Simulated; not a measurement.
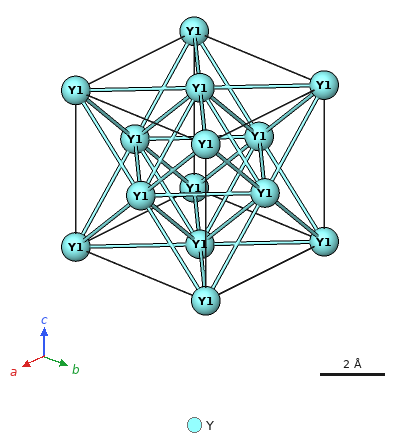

*The structure as given in the input (ball-and-stick view of the cell 4 times as large as that of the calculation, set on its symmetry axes, seen at an oblique angle; atoms are numbered from 1 in the order of the input).*

Near neighbours in the crystal (not all of them lie inside the picture): Y has 12 Y at 3.90 Å.

# Y: geometry relaxation

The run: geometry relaxation of Y (Fm-3m, 1 atom in the cell). Method and program: DFT PBE, scalar-relativistic, plane waves, PAW, no spin polarisation.

The structure was made by swapping elements on the sites of another compound; it need not be a known phase. It belongs to a series of runs on one base structure; here: Al -> Y on all its sites, cell and atoms relaxed. Figures and captions count atoms from 1; the log counts them from 0 in places.

Input file:
```yaml
crystal:
  lattice:
    - [0.0, 2.7541910625, 2.7541910625]
    - [2.7541910625, 0.0, 2.7541910625]
    - [2.7541910625, 2.7541910625, 0.0]
  atoms:
    - { symbol: "Y", position: [0.0, 0.0, 0.0] }
basis:
  ecutwfc: 420
kpoints:
  mp_grid: { grid: [14, 14, 14] }
hamiltonian:
  xc: pbe
scf:
  occupations: { method: gaussian, width: 0.1 }
output:
  forces: true
  stress: true
  eigenvalues: true
  write_density: true
  write_potential: true
  elf: true
  volumetric_format: npy
relax:
  adjacent_minimum: "off"
  f_tol: 0.01
  max_steps: 60
  cell: { stress_tol: 0.1 }
```

Machine: 1 thread of AMD EPYC (Zen 3), 32 GiB of memory available, shared host.

Launch command:
```bash
dft run input.yaml --threads 1 --pin off --max-ram 2560MiB --backend cpu --events-out ev --progress --plain --runs-dir out
```

What the program printed:
```
Engine: dft, x86_64-unknown-linux-gnu
Pseudopotentials: kind: paw
Pseudopotential: Y, paw, valence charge 11, recommended cutoff 420 eV (normal), Y.paw
Functional definition: PBE
  parameter kappa = 0.804
  parameter beta = 0.06672455060314922
  exchange = pbe_x(kappa = kappa, mu = beta*pi^2/3)
  correlation = pbe_c(beta = beta)
Crystal: 1 atoms, lattice volume = 41.784 Å³
Basis set: ecut = 420 eV, 869 PW (Γ), exchange–correlation on 54×54×54 points (8 copies of the dense FFT grid, shifted against one another)
Bands: 10, of which v1, the nominal top of the filled ones, is band 6 counted from 1 (5 counted from 0)
Symmetry: 48 space group operations
Space group: Fm-3m (ITA 225), of the structure as read, at distance tolerance 3.5e-5 Å
k-points: 104 of 2744
Non-local potential: Y, projectors of the file, l = 0: 3, l = 1: 2, l = 2: 2, l = 3: 1
PAW form: soft (Blöchl's): semilocal exchange-correlation on the pseudo side does not see the compensation charge
PAW one-centre angular grid: Y, 590 points (default); XC on 64 Gauss nodes
Initial density: superposition of atomic densities (neutral atoms: chi_scale 0, normalization atom), corrected by the library's trained network
Initial wavefunctions: pseudopotential atomic-orbital guess
Functional: x = pbe(κ = 0.804, μ = 0.2195149727645171), c = pbe(β = 0.06672455060314922)
SCF iter   1: F=—  HF=-3848.416960 eV  |F-HF|=—  |Δ(HF+E_count)|=         —  Δρ=1.25e-3  dr2=4.16e-4  ethr=1.77e-3  ⟨swp⟩=5.1  Hψ=5821  notcnv=0
preconditioner: auto → none  [metal: Δε(μ)=0.015 eV  Ē_g=3.580 eV  σ=0.100 eV  W_gap=0.08  n_scr=8 (ndim 8)  ℏωp=9.9 eV  f_vac=0.000  D(μ)=2.38/eV (n_scr^D=14)  sad-step TF]
SCF iter   2: F=—  HF=-3848.417245 eV  |F-HF|=—  |Δ(HF+E_count)|=   2.85e-4  Δρ=6.92e-4  dr2=1.24e-4  ethr=3.78e-6  ⟨swp⟩=2.2  Hψ=2390  notcnv=0
SCF iter   3: F=—  HF=-3848.417462 eV  |F-HF|=—  |Δ(HF+E_count)|=   2.16e-4  Δρ=1.55e-4  dr2=1.18e-5  ethr=1.12e-6  ⟨swp⟩=3.0  Hψ=1500  notcnv=0
SCF iter   4: F=—  HF=-3848.417463 eV  |F-HF|=—  |Δ(HF+E_count)|=   1.20e-6  Δρ=5.24e-5  dr2=5.35e-7  ethr=1.07e-7  ⟨swp⟩=2.1  Hψ=1473  notcnv=0
iter 5 did not close the SCF: its close was put off for the readings that it lacked (scf_convergence_deferred on its scf_iter line)
SCF iter   5: F=-3848.417463 eV  HF=-3848.417463 eV  |F-HF|=8.23e-10  |Δ(HF+E_count)|=   3.00e-7  Δρ=2.22e-6  dr2=7.52e-10  ethr=4.86e-9  ⟨swp⟩=2.0  Hψ=1567  notcnv=0
SCF iter   6: F=-3848.417463 eV  HF=-3848.417463 eV  |F-HF|=5.46e-12  |Δ(HF+E_count)|=  9.90e-10  Δρ=2.09e-7  dr2=4.70e-12  ethr=6.84e-12  ⟨swp⟩=4.5  Hψ=4890  notcnv=0
SCF 1 converged in 6 iterations: F = -3848.417463 eV  dr2 = 4.70e-12
  greatest PAW one-centre occupation: 0.993 electrons in one spin orbital (limit 2), on the Y atom at site 0 (counted from 0), in its partial waves of l = 0
relax step   1: F+E_penalty+E_count = -3848.41746313 eV  Δ(F+E_penalty+E_count) = +0.000e0 eV  max|allowed force component| = 0.000e0 eV/Å  Δτ_max = 0.0000 Å  P = -6.542 GPa  Ω = 41.784 Å³  (6 SCF iters, accepted)
Crystal: 1 atoms, lattice volume = 35.966 Å³
Basis set: ecut = 420 eV, 725 PW (Γ), exchange–correlation on 54×54×54 points (8 copies of the dense FFT grid, shifted against one another)
Initial density: handed on by an earlier stage of this run
Initial wavefunctions: those handed on with the density
iter 1 solved again at ethr=7.69e-6 eV; its pass at ethr=3.10e-3 eV (dr2=8.46e-4 eV) is discarded
SCF iter   1: F=—  HF=-3848.605587 eV  |F-HF|=—  |Δ(HF+E_count)|=         —  Δρ=1.75e-3  dr2=8.79e-4  ethr=7.69e-6  ⟨swp⟩=1.8  Hψ=8133  notcnv=0
preconditioner: auto → none  [metal: Δε(μ)=0.004 eV  Ē_g=4.061 eV  σ=0.100 eV  W_gap=0.02  n_scr=8 (ndim 8)  ℏωp=10.7 eV  f_vac=0.000  D(μ)=1.85/eV (n_scr^D=14)]
SCF iter   2: F=—  HF=-3848.605536 eV  |F-HF|=—  |Δ(HF+E_count)|=   5.09e-5  Δρ=8.71e-4  dr2=1.50e-4  ethr=7.69e-6  ⟨swp⟩=2.0  Hψ=1300  notcnv=0
SCF iter   3: F=—  HF=-3848.605573 eV  |F-HF|=—  |Δ(HF+E_count)|=   3.72e-5  Δρ=1.16e-4  dr2=3.52e-6  ethr=1.37e-6  ⟨swp⟩=2.3  Hψ=1634  notcnv=0
SCF iter   4: F=—  HF=-3848.605575 eV  |F-HF|=—  |Δ(HF+E_count)|=   1.45e-6  Δρ=2.93e-5  dr2=1.07e-7  ethr=3.20e-8  ⟨swp⟩=2.9  Hψ=1602  notcnv=0
SCF iter   5: F=-3848.605575 eV  HF=-3848.605575 eV  |F-HF|=1.26e-10  |Δ(HF+E_count)|=   1.16e-7  Δρ=1.16e-6  dr2=2.71e-10  ethr=9.09e-10  ⟨swp⟩=8.1  Hψ=6037  notcnv=0
SCF 2 converged in 5 iterations: F = -3848.605575 eV  dr2 = 2.71e-10
  greatest PAW one-centre occupation: 0.994 electrons in one spin orbital (limit 2), on the Y atom at site 0 (counted from 0), in its partial waves of l = 0
relax step   2: F+E_penalty+E_count = -3848.60557483 eV  Δ(F+E_penalty+E_count) = -1.881e-1 eV  max|allowed force component| = 0.000e0 eV/Å  Δτ_max = 0.0000 Å  P = -3.418 GPa  Ω = 35.966 Å³  energy of the carried Pulay correction = +1.030e-4 eV  (5 SCF iters, dr2 threshold 1.00e-7 eV, accepted)
Crystal: 1 atoms, lattice volume = 31.233 Å³
Basis set: ecut = 420 eV, 609 PW (Γ), exchange–correlation on 54×54×54 points (8 copies of the dense FFT grid, shifted against one another)
iter 1 solved again at ethr=4.36e-6 eV; its pass at ethr=3.10e-3 eV (dr2=4.80e-4 eV) is discarded
SCF iter   1: F=—  HF=-3848.639936 eV  |F-HF|=—  |Δ(HF+E_count)|=         —  Δρ=1.88e-3  dr2=5.23e-4  ethr=4.36e-6  ⟨swp⟩=2.1  Hψ=8087  notcnv=0
preconditioner: auto → none  [metal: Δε(μ)=0.008 eV  Ē_g=4.552 eV  σ=0.100 eV  W_gap=0.05  n_scr=8 (ndim 8)  ℏωp=11.5 eV  f_vac=0.000  D(μ)=1.67/eV (n_scr^D=14)]
SCF iter   2: F=—  HF=-3848.640006 eV  |F-HF|=—  |Δ(HF+E_count)|=   6.95e-5  Δρ=8.65e-4  dr2=1.11e-4  ethr=4.36e-6  ⟨swp⟩=1.0  Hψ=1040  notcnv=0
SCF iter   3: F=—  HF=-3848.640053 eV  |F-HF|=—  |Δ(HF+E_count)|=   4.67e-5  Δρ=6.85e-5  dr2=5.89e-7  ethr=1.01e-6  ⟨swp⟩=2.2  Hψ=1610  notcnv=0
SCF iter   4: F=—  HF=-3848.640054 eV  |F-HF|=—  |Δ(HF+E_count)|=   1.45e-6  Δρ=1.36e-5  dr2=2.44e-8  ethr=9.09e-10  ⟨swp⟩=8.8  Hψ=6794  notcnv=0
SCF iter   5: F=-3848.640054 eV  HF=-3848.640054 eV  |F-HF|=1.95e-10  |Δ(HF+E_count)|=   8.75e-9  Δρ=2.31e-6  dr2=4.07e-10  ethr=2.21e-10  ⟨swp⟩=4.8  Hψ=4860  notcnv=0
SCF 3 converged in 5 iterations: F = -3848.640054 eV  dr2 = 4.07e-10
relax step   3: F+E_penalty+E_count = -3848.64005399 eV  Δ(F+E_penalty+E_count) = -3.448e-2 eV  max|allowed force component| = 0.000e0 eV/Å  Δτ_max = 0.0000 Å  P = +1.596 GPa  Ω = 31.233 Å³  energy of the carried Pulay correction = +2.060e-4 eV  (5 SCF iters, dr2 threshold 1.00e-7 eV, accepted)
Crystal: 1 atoms, lattice volume = 32.709 Å³
iter 1 solved again at ethr=6.13e-7 eV; its pass at ethr=3.10e-3 eV (dr2=6.74e-5 eV) is discarded
SCF iter   1: F=—  HF=-3848.645676 eV  |F-HF|=—  |Δ(HF+E_count)|=         —  Δρ=6.71e-4  dr2=6.95e-5  ethr=6.13e-7  ⟨swp⟩=2.4  Hψ=7870  notcnv=0
preconditioner: auto → none  [metal: Δε(μ)=0.010 eV  Ē_g=4.390 eV  σ=0.100 eV  W_gap=0.06  n_scr=8 (ndim 8)  ℏωp=11.2 eV  f_vac=0.000  D(μ)=1.73/eV (n_scr^D=14)]
SCF iter   2: F=—  HF=-3848.645683 eV  |F-HF|=—  |Δ(HF+E_count)|=   6.96e-6  Δρ=2.93e-4  dr2=1.35e-5  ethr=6.13e-7  ⟨swp⟩=2.0  Hψ=1608  notcnv=0
SCF iter   3: F=—  HF=-3848.645690 eV  |F-HF|=—  |Δ(HF+E_count)|=   6.81e-6  Δρ=3.89e-5  dr2=1.88e-7  ethr=1.22e-7  ⟨swp⟩=2.3  Hψ=1494  notcnv=0
SCF iter   4: F=-3848.645690 eV  HF=-3848.645690 eV  |F-HF|=4.99e-9  |Δ(HF+E_count)|=   1.57e-7  Δρ=8.32e-6  dr2=7.07e-9  ethr=9.09e-10  ⟨swp⟩=7.8  Hψ=5270  notcnv=0
SCF 4 converged in 4 iterations: F = -3848.645690 eV  dr2 = 7.07e-9
relax step   4: F+E_penalty+E_count = -3848.64568986 eV  Δ(F+E_penalty+E_count) = -5.636e-3 eV  max|allowed force component| = 0.000e0 eV/Å  Δτ_max = 0.0000 Å  P = -0.305 GPa  Ω = 32.709 Å³  energy of the carried Pulay correction = +1.716e-4 eV  (4 SCF iters, dr2 threshold 1.00e-7 eV, accepted)
Crystal: 1 atoms, lattice volume = 32.463 Å³
iter 1 solved again at ethr=1.28e-8 eV; its pass at ethr=3.10e-3 eV (dr2=1.41e-6 eV) is discarded
SCF iter   1: F=—  HF=-3848.645941 eV  |F-HF|=—  |Δ(HF+E_count)|=         —  Δρ=1.06e-4  dr2=1.72e-6  ethr=1.28e-8  ⟨swp⟩=3.5  Hψ=7750  notcnv=0
preconditioner: auto → none  [metal: Δε(μ)=0.008 eV  Ē_g=4.417 eV  σ=0.100 eV  W_gap=0.05  n_scr=8 (ndim 8)  ℏωp=11.3 eV  f_vac=0.000  D(μ)=1.72/eV (n_scr^D=14)]
SCF iter   2: F=—  HF=-3848.645940 eV  |F-HF|=—  |Δ(HF+E_count)|=   5.40e-7  Δρ=4.63e-5  dr2=3.40e-7  ethr=1.28e-8  ⟨swp⟩=2.0  Hψ=1536  notcnv=0
SCF iter   3: F=-3848.645940 eV  HF=-3848.645940 eV  |F-HF|=1.88e-9  |Δ(HF+E_count)|=   1.21e-7  Δρ=5.15e-6  dr2=3.31e-9  ethr=9.09e-10  ⟨swp⟩=7.5  Hψ=5387  notcnv=0
SCF 5 converged in 3 iterations: F = -3848.645940 eV  dr2 = 3.31e-9
relax step   5: F+E_penalty+E_count = -3848.64594036 eV  Δ(F+E_penalty+E_count) = -2.505e-4 eV  max|allowed force component| = 0.000e0 eV/Å  Δτ_max = 0.0000 Å  P = -0.012 GPa  Ω = 32.463 Å³  energy of the carried Pulay correction = +1.772e-4 eV  (3 SCF iters, dr2 threshold 1.00e-7 eV, accepted)
Basis set: ecut = 420 eV, 609 PW (Γ), exchange–correlation on 48×48×48 points (8 copies of the dense FFT grid, shifted against one another)
Initial wavefunctions: pseudopotential atomic-orbital guess (no wavefunctions were taken with the density)
iter 1 solved again at ethr=6.48e-8 eV; its pass at ethr=3.10e-3 eV (dr2=7.12e-6 eV) is discarded
SCF iter   1: F=—  HF=-3848.645771 eV  |F-HF|=—  |Δ(HF+E_count)|=         —  Δρ=6.73e-5  dr2=1.33e-7  ethr=6.48e-8  ⟨swp⟩=3.0  Hψ=9075  notcnv=0
SCF iter   2: F=—  HF=-3848.645770 eV  |F-HF|=—  |Δ(HF+E_count)|=   5.13e-7  Δρ=3.34e-5  dr2=3.19e-8  ethr=1.21e-9  ⟨swp⟩=1.0  Hψ=1043  notcnv=0
SCF iter   3: F=—  HF=-3848.645771 eV  |F-HF|=—  |Δ(HF+E_count)|=   7.82e-8  Δρ=7.86e-7  dr2=4.27e-11  ethr=2.90e-10  ⟨swp⟩=1.1  Hψ=1056  notcnv=0
SCF iter   4: F=-3848.645771 eV  HF=-3848.645771 eV  |F-HF|=0.00e0  |Δ(HF+E_count)|=  3.18e-12  Δρ=4.89e-8  dr2=4.38e-13  ethr=1.00e-12  ⟨swp⟩=5.4  Hψ=3685  notcnv=0
SCF 6 converged in 4 iterations: F = -3848.645771 eV  dr2 = 4.38e-13
relax step   6: F+E_penalty+E_count = -3848.64577051 eV  Δ(F+E_penalty+E_count) = +1.699e-4 eV  max|allowed force component| = 0.000e0 eV/Å  Δτ_max = 0.0000 Å  P = -0.013 GPa  Ω = 32.463 Å³  stress off target by 1.35e-2 GPa  SCF on the basis re-selected at this cell (its energy is not comparable with the rows above)  (4 SCF iters)
```

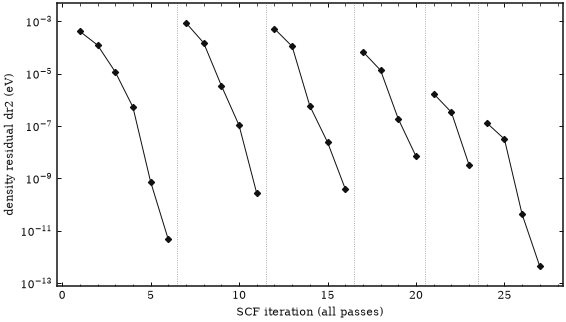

*Convergence of the self-consistent field: density residual dr2 against the SCF iteration. The dotted lines part the SCF passes of the relaxation: geometry steps, rejected trials and re-solves on a re-selected basis.*

The 6 passes take 3 to 6 iterations each, 27 in all.

```
basis re-selected at this cell: Δ(F+E_penalty+E_count) = +1.699e-4 eV, ΔP = -0.001 GPa vs the last step (what re-selecting the basis moved, of the pressure what is left beyond the Pulay correction that the steps carried, after the strain that the cell walked since its last selection, with what the two solves' SCF thresholds leave and, on support functions, any second-order correction that the steps lacked; it is no measure of the basis error at this ecutwfc). The dense FFT grid was sized anew with the basis: this SCF ran on 24×24×24 points, the steps before it on 27×27×27, so part of this shift can come from that change (see relax.cell in the input reference). This SCF's stress stands 1.35e-2 GPa from its target on what of the cell is left free (relax.cell.stress_tol is 1.00e-1 GPa) and its largest allowed force component is 0.00e0 eV/Å (relax.f_tol is 1.00e-2 eV/Å): within both
SCF converged after 4 iterations
Free energy (F): -3848.645771 eV
Harris-Foulkes:  -3848.645771 eV  (|F-HF|=0.00e0)
Internal energy: -3848.637170 eV  (E = F + TS)
E sigma→0 (E₀):  -3848.641470 eV
Entropy (-TS):   -0.008601 eV (-8.601 meV/atom)
Fermi energy:    9.530854 eV
--- Per-component energies (eV) ---
  E_band       = -119.853824
  E_kinetic    = 304.728991
  E_local      = -610.052328  (includes V_loc(G=0)·N_el)
  E_nonlocal   = 50.237953
  E_hartree    = 193.547866
  E_xc         = -172.946202
  E_vxc        = -198.559302  (∫ρ·V_xc dr)
  E_paw        = -2825.381688  (= ΣΔE_a)
  E_vpaw       = -53.304884  (= ΣTr[D̂ρ^β])
  E_aug_tail   = 0.000003  (compensation charges beyond the density's cutoff)
  E_ewald      = -788.771766
  E_smearing   = -0.008601  (= −TS)
  E_closure    = 0.000000  (closes the sum)
  Σ components = -3848.645771   (vs F -3848.645771, Δ=0.00e0)
--- Forces (eV/Å), atoms counted from 1 ---
  atom   1  Y      0.00000000    -0.00000000     0.00000000
  max |Σ_I F_I| component: 1.13e-32 eV/Å
--- Stress (GPa, compression-positive) ---
       -0.013467       0.000000       0.000000
        0.000000      -0.013467       0.000000
        0.000000       0.000000      -0.013467
  P = ⅓ Tr σ = -0.0135 GPa (-0.135 kbar)
--- Band table (eV; the first three rows and the last of 104) ---
  k-point 0: bands = ["-33.1179", "-12.8271", "-12.8271", "-12.8271", "4.8010", "11.3114", "11.3114", "11.3114", "13.3254", "13.3254"]
  k-point 1: bands = ["-33.1146", "-12.8570", "-12.8309", "-12.8309", "4.9278", "11.1666", "11.3717", "11.3717", "13.2576", "13.2576"]
  k-point 2: bands = ["-33.1055", "-12.9398", "-12.8414", "-12.8414", "5.2921", "10.8143", "11.5105", "11.5105", "13.1340", "13.1340"]
  k-point 103: bands = ["-33.0297", "-13.2366", "-13.1628", "-13.0389", "8.6964", "9.4912", "10.0824", "12.2853", "15.2009", "16.7226"]
--- Relaxed structure (5 steps of the walk, 5 accepted, 1 SCFs on fresh bases) ---
  F+E_penalty+E_count = -3848.64577051 eV   max|allowed force component| = 0.000e0 eV/Å   (the final SCF, on the basis selected at the relaxed cell)
  cell:  # Å, volume = 32.4628 Å³
    - [7.260905237164366e-34, 2.531932348905836, 2.531932348905836]
    - [2.5319323489058365, 1.05410508027646e-33, 2.531932348905836]
    - [2.5319323489058365, 2.531932348905836, -6.401061116325087e-34]
  atoms:
    - { symbol: Y, position: [0.0, 0.0, 0.0] }
```

Trajectory as extended XYZ (Å, eV, eV/Å), 6 frames, from step=1 to step=6:
```
1
Lattice="0.0000 2.7542 2.7542 2.7542 0.0000 2.7542 2.7542 2.7542 0.0000" Properties=species:S:1:pos:R:3:forces:R:3 step=1 energy=-3848.41746 pressure_GPa=-6.54
Y     0.0000    0.0000    0.0000    0.0000   0.0000   0.0000
1
Lattice="0.0000 2.6199 2.6199 2.6199 0.0000 2.6199 2.6199 2.6199 0.0000" Properties=species:S:1:pos:R:3:forces:R:3 step=2 energy=-3848.60558 pressure_GPa=-3.42
Y     0.0000    0.0000    0.0000    0.0000   0.0000   0.0000
1
Lattice="0.0000 2.4995 2.4995 2.4995 0.0000 2.4995 2.4995 2.4995 0.0000" Properties=species:S:1:pos:R:3:forces:R:3 step=3 energy=-3848.64005 pressure_GPa=1.60
Y     0.0000    0.0000    0.0000    0.0000   0.0000   0.0000
1
Lattice="0.0000 2.5383 2.5383 2.5383 0.0000 2.5383 2.5383 2.5383 0.0000" Properties=species:S:1:pos:R:3:forces:R:3 step=4 energy=-3848.64569 pressure_GPa=-0.30
Y     0.0000    0.0000    0.0000    0.0000   0.0000   0.0000
1
Lattice="0.0000 2.5319 2.5319 2.5319 0.0000 2.5319 2.5319 2.5319 0.0000" Properties=species:S:1:pos:R:3:forces:R:3 step=5 energy=-3848.64594 pressure_GPa=-0.01
Y     0.0000    0.0000    0.0000    0.0000   0.0000   0.0000
1
Lattice="0.0000 2.5319 2.5319 2.5319 0.0000 2.5319 2.5319 2.5319 0.0000" Properties=species:S:1:pos:R:3:forces:R:3 step=6 energy=-3848.64577 pressure_GPa=-0.01
Y     0.0000    0.0000    0.0000    0.0000   0.0000   0.0000
```

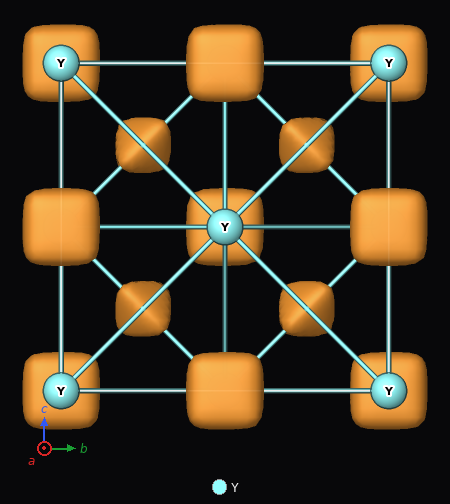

*Isosurface of the ELF at 0.55 (orange), seen along the a axis. Core shells and regions of very low density are left out. Sticks mark near contacts. The outline is the cell set on symmetry axes.*

Values along some short contacts: Y–Y (3.58 Å): the ELF is about 0.20 at the midpoint (no shared electron pair). The fields are those of the smooth PAW valence density.

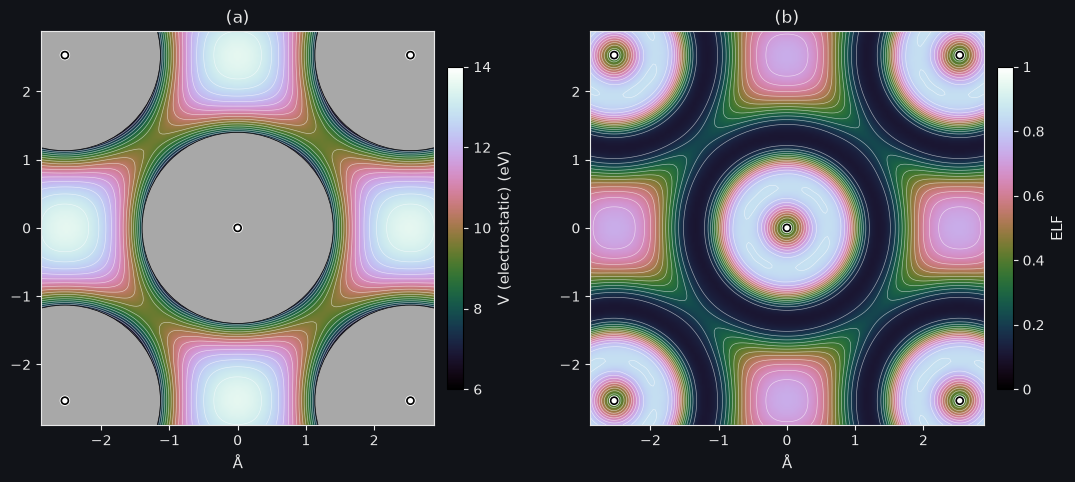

*(a) electrostatic potential energy of an electron; (b) ELF on the (001) plane of the conventional cell. Circles mark the nuclei in the plane (Y). Grey discs, where drawn, cover atomic cores.*

Atoms in the plane: Y. Y–Y (3.58 Å): the ELF is about 0.20 at the midpoint; no shared electron pair.  The strong features right at Y lie inside the PAW spheres (semicore, d or f shells) and say nothing about bonding. Outside the cores the potential energy rises away from the atoms and is highest about 2.5 Å from the nearest atoms; outside the discs it spans about 7 eV, and its zero is arbitrary.

Summary:

- outcome: converged
- space group (tolerance 0.01 Å): Fm-3m (225)
- electrons treated: 11
- free energy: −3848.6458 eV
- Fermi energy: 9.531 eV
- gap on the k-point mesh: none (metallic)
- pressure: −0.01 GPa
- final volume: 32.46 Å³
- largest force (length of the vector) at the end: under 0.001 eV/Å
- final cell: a = 3.581 Å, b = 3.581 Å, c = 3.581 Å, α = 60.00°, β = 60.00°, γ = 60.00°
- wall time: 14 s
- peak memory: 0.4 GiB
